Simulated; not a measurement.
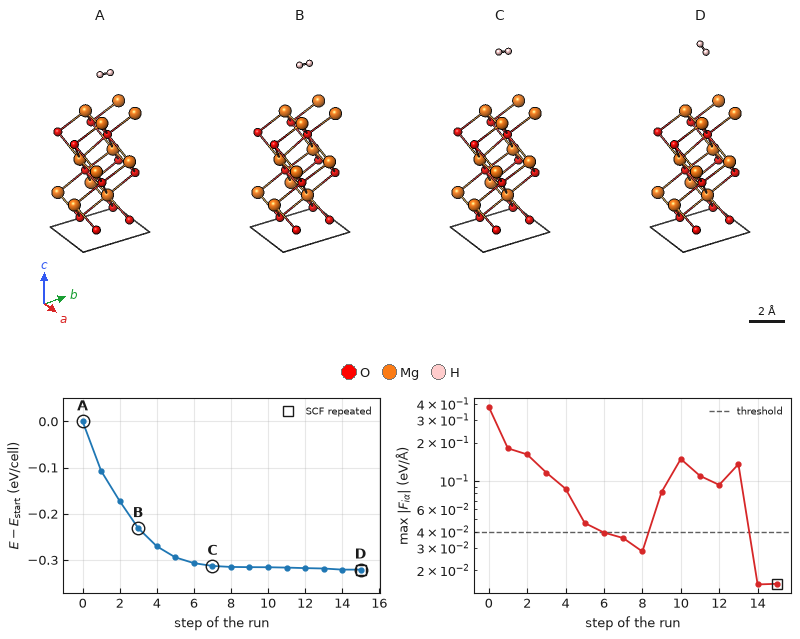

Frames of a constrained relaxation of a slab of composition Mg$_{6}$HO$_{6}$ (cut from the Fm-3m phase), marked on the history of the run. Style: ball-and-stick. Shown: the cell of the calculation, outlined in the plane, without the vacuum (origin shifted), slightly off an axis.

Case: 1 H2 a cell, flat, over a bridge Mg-Mg site. The slab is the (1 1 1) face of MgO with H2 on it. 12 atoms are held fixed.

Level of theory: DFT PBE+D3(BJ), scalar-relativistic, plane waves, PAW.

Input file:
```yaml
crystal:
  lattice:
    - [5.9506164706, 0.0, 0.0]
    - [-2.9753082353, 5.1533850317, 0.0]
    - [0.0, 0.0, 24.0733225033]
  atoms:
    - { symbol: O, position: [0.1666666667, 0.3333333333, 0.332318067] }
    - { symbol: O, position: [0.1666666667, 0.8333333333, 0.332318067] }
    - { symbol: O, position: [0.6666666667, 0.3333333333, 0.332318067] }
    - { symbol: O, position: [0.6666666667, 0.8333333333, 0.332318067] }
    - { symbol: Mg, position: [0.3333333333, 0.1666666667, 0.3827749368] }
    - { symbol: Mg, position: [0.3333333333, 0.6666666667, 0.3827749368] }
    - { symbol: Mg, position: [0.8333333333, 0.1666666667, 0.3827749368] }
    - { symbol: Mg, position: [0.8333333333, 0.6666666667, 0.3827749368] }
    - { symbol: O, position: [0.5, 0.5, 0.4332318067] }
    - { symbol: O, position: [0.5, 0.0, 0.4332318067] }
    - { symbol: O, position: [0.0, 0.5, 0.4332318067] }
    - { symbol: O, position: [0.0, 0.0, 0.4332318067] }
    - { symbol: Mg, position: [0.6666666667, 0.3333333333, 0.4797431937] }
    - { symbol: Mg, position: [0.6666666667, 0.8333333333, 0.4797431937] }
    - { symbol: Mg, position: [0.1666666667, 0.3333333333, 0.4797431937] }
    - { symbol: Mg, position: [0.1666666667, 0.8333333333, 0.4797431937] }
    - { symbol: O, position: [0.8333333333, 0.6666666667, 0.5362180305] }
    - { symbol: O, position: [0.8333333333, 0.1666666667, 0.5362180305] }
    - { symbol: O, position: [0.3333333333, 0.6666666667, 0.5362180305] }
    - { symbol: O, position: [0.3333333333, 0.1666666667, 0.5362180305] }
    - { symbol: Mg, position: [0.0, 0.5, 0.5833602589] }
    - { symbol: Mg, position: [0.0, 0.0, 0.5833602589] }
    - { symbol: Mg, position: [0.5, 0.5, 0.5833602589] }
    - { symbol: Mg, position: [0.5, 0.0, 0.5833602589] }
    - { symbol: H, position: [0.25, 0.75, 0.683055679] }
    - { symbol: H, position: [0.2173241837, 0.6108429822, 0.683055679] }
basis:
  ecutwfc: 420
kpoints:
  mp_grid: { grid: [3, 3, 1] }
hamiltonian:
  xc: pbe
  dispersion: d3bj
scf:
  occupations: { method: gaussian, width: 0.05 }
output:
  forces: true
  eigenvalues: true
relax:
  adjacent_minimum: "off"
  f_tol: 0.04
  max_steps: 100
  constraints: [{ sites: [0, 1, 2, 3, 4, 5, 6, 7, 8, 9, 10, 11] }]
efield:
  axis: 3
  dipole_correction: true
  ramp_width: 0.04
```

Run as
```bash
dft run input.yaml --threads 4 --pin off --max-ram 10240MiB --backend cpu --events-out ev --progress --plain --runs-dir out
```

Describe the path.

After 14 accepted moves (15 points after the start) the energy has fallen by 0.321 eV per cell of the calculation. Largest force component left free by the constraints: 0.38 eV/Å at the start, 0.016 eV/Å at the end. 1 step only repeated the SCF at the same geometry. The forces were under the threshold at step 6 (counted from 0), but the run went on from there. H26 moves most: 1.85 Å along the normal (+c). Mg and O stay in place. The cell stays as it was. The run took 4.5 min on 4 threads of Arm Neoverse V1 (shared host), peak memory 1.9 GiB. From step 0 to 3: H atoms move most (0.58 Å), energy −0.231 eV per cell of the calculation. From step 3 to 7: H26 moves most (0.79 Å), energy −81.7 meV per cell of the calculation. From step 7 to 15: H26 moves most (0.49 Å), energy −8.0 meV per cell of the calculation.

```csv
step,"E − E(0), meV/atom","largest force component, eV/Å",note
0,0.00,0.3819,
1,-4.12,0.1801,
2,-6.63,0.1615,
3,-8.89,0.1163,
4,-10.39,0.0870,
5,-11.31,0.0469,
6,-11.79,0.0395,
7,-12.03,0.0358,
8,-12.11,0.0281,
9,-12.13,0.0819,
10,-12.14,0.1487,
11,-12.17,0.1097,
12,-12.21,0.0932,
13,-12.24,0.1354,
14,-12.33,0.0155,
15,-12.33,0.0157,"same geometry, SCF repeated"
```

Limits of the set-up: the periodic images lie only 6.0 Å apart, so the values are limited by the cell's size.
